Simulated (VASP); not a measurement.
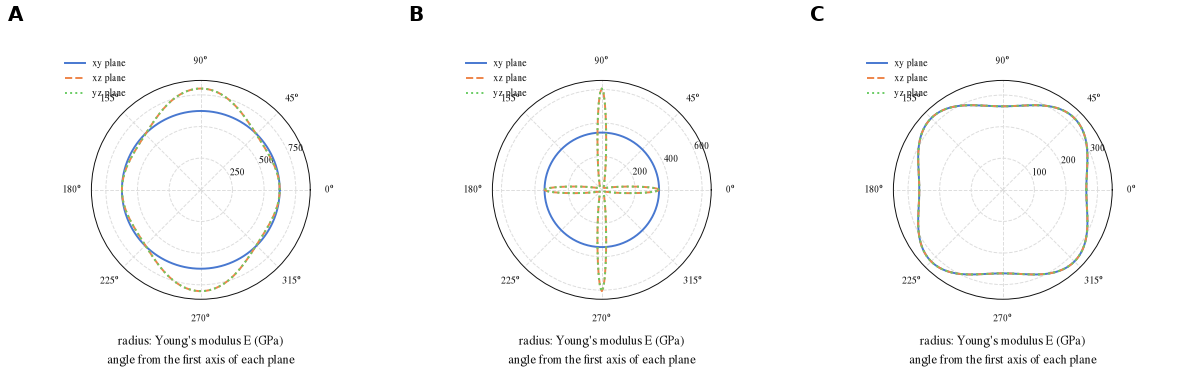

Each panel shows the Young's modulus as a function of direction in the xy, xz and yz planes for one of these solids: BAs, F-43m (No. 216), 13.7 Å³/atom; MgO, P-6m2 (No. 187), 9.6 Å³/atom; TaN, P-6m2 (No. 187), 10.8 Å³/atom.

Method: plane-wave DFT, no spin polarisation; elastic constants in Voigt order on the axes of the given cell (VASP 6.6.1). Level: r2SCAN.

> Match the panels to the solids.

A is TaN (E along x, y, z: 623, 623, 800 GPa); B is MgO (E along x, y, z: 342, 342, 606 GPa); C is BAs (E along x, y, z: 264, 264, 264 GPa).

Timing: 3 timed runs behind this (r2SCAN elastic-constant; inputs of 2 atoms) took 13 to 51 min of wall time each, on one MPI rank of various AMD EPYC and Intel Xeon processors. The hosts were shared with other jobs, which can slow a run.
